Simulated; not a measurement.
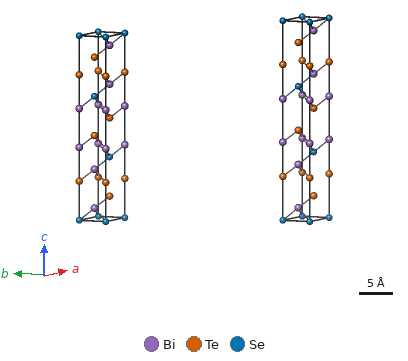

Two geometries of crystalline Bi2Te2Se (set up in R-3m), drawn at one scale. One is the start of a relaxation, the other its converged end. Style: ball-and-stick. Shown: the conventional cell (3 times the calculation's cell), from a free direction. Lengths and directions refer to the drawn axes.

Theory: DFT LDA, scalar-relativistic, plane waves, PAW. (plane-wave cutoff 420 eV; k-point mesh 12 × 12 × 12; occupations gaussian; smearing width 0.02 eV; no spin polarisation; cell and atoms relaxed; force threshold 0.005 eV/Å; at most 80 steps)

Which one is relaxed?

Answer. The left one is the relaxed one. The largest moves relative to the cell, 0.22 Å, are those of Te atoms. By element the largest moves are Te 0.22 Å, Bi 0.09 Å. Se stays in place. The volume changes by −10.1 %, with a = b 4.322 → 4.261 Å (−1.4 %), c 31.757 → 29.379 Å (−7.5 %). Some distances before and after: Bi–Se 3.109 → 3.052 Å, Bi–Te 3.052 → 3.024 Å. The space group stays R-3m (No. 166). After 6 accepted moves (7 points after the start) the energy has fallen by 29.7 meV per atom. Largest force component: 0.15 eV/Å at the start, 0.00034 eV/Å at the end. Pressure: −2.64 GPa at the start and −0.01 GPa at the end. The SCF was repeated once at an unchanged geometry on a basis and grid sized afresh for the cell, which shifted the energy by 0.6 meV per atom at most. The run took 5 min on 2 threads of AMD EPYC 7R32 (Zen 2) (shared host), peak memory 1.3 GiB.

Limits of the set-up: layers or molecules are held without a dispersion correction, so any spacing between them is unreliable.
